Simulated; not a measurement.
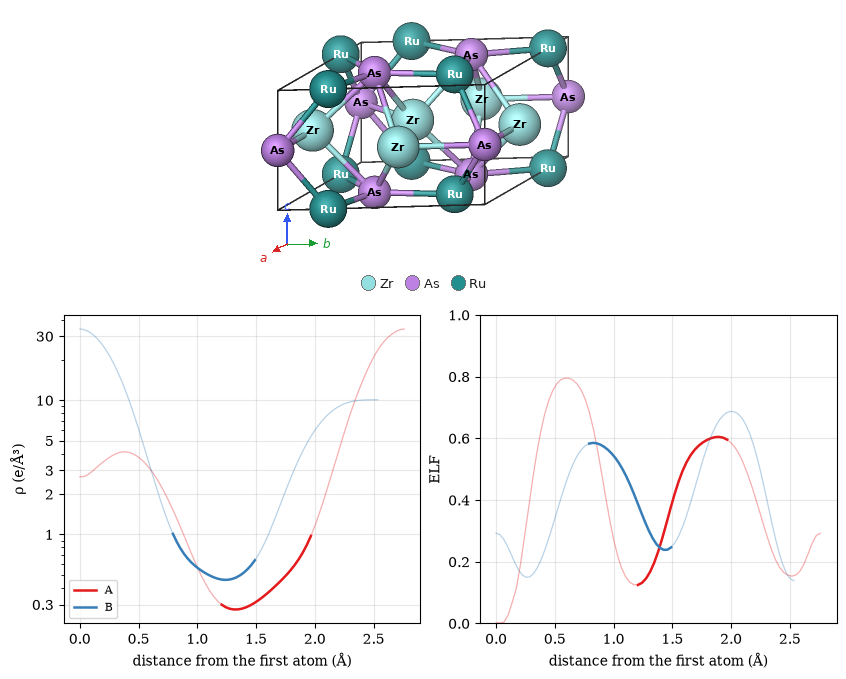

Figure 1: ZrAsRu. Valence electron density and ELF along straight lines between neighbouring atoms. Thin, pale parts lie inside the atomic spheres. The structure is drawn too.

Space group P-62m; a cell that goes back to a database of computed crystals (as listed there, or changed since), not necessarily the ambient phase; computed pressure about −4 GPa in this cell; computed without spin polarisation.

All numbers below come from DFT PBEsol, scalar-relativistic, plane waves, PAW.

In a PAW calculation such maps are meaningful between the atoms, not at the nuclei.

```yaml
crystal:
  lattice:
    - [6.60139, 0.00000, 0.00000]
    - [-3.30069, 5.71697, 0.00000]
    - [0.00000, 0.00000, 3.91891]
  atoms:
    - { symbol: Zr, position: [0.41806, 0.41806, 0.50000] }
    - { symbol: Zr, position: [0.58194, 0.00000, 0.50000] }
    - { symbol: Zr, position: [0.00000, 0.58194, 0.50000] }
    - { symbol: As, position: [0.00000, 0.00000, 0.50000] }
    - { symbol: As, position: [0.66667, 0.33333, 0.00000] }
    - { symbol: As, position: [0.33333, 0.66667, 0.00000] }
    - { symbol: Ru, position: [0.00000, 0.24373, 0.00000] }
    - { symbol: Ru, position: [0.24373, 0.00000, 0.00000] }
    - { symbol: Ru, position: [0.75627, 0.75627, 0.00000] }
```

Which curve belongs to which contact (As–Ru and Zr–As)? The first atom named is at distance zero.

Curve A: Zr–As (2.76 Å): ρ is about 0.28 e/Å³ halfway; the ELF is about 0.25 at the midpoint. Curve B: As–Ru (2.54 Å): ρ is about 0.46 e/Å³ halfway; the ELF is about 0.35 at the midpoint: no localised pair shows between them.

The PBEsol single point behind this (9 atoms in its input) took 39 s of wall time on 2 threads of Arm Neoverse V1, with a peak memory of 0.67 GiB. Command: `dft run input.yaml --threads 2 --pin off --max-ram 5120MiB --backend cpu --events-out ev --progress --plain --runs-dir out`. The host was shared, so the time is rough. The program was a development build.
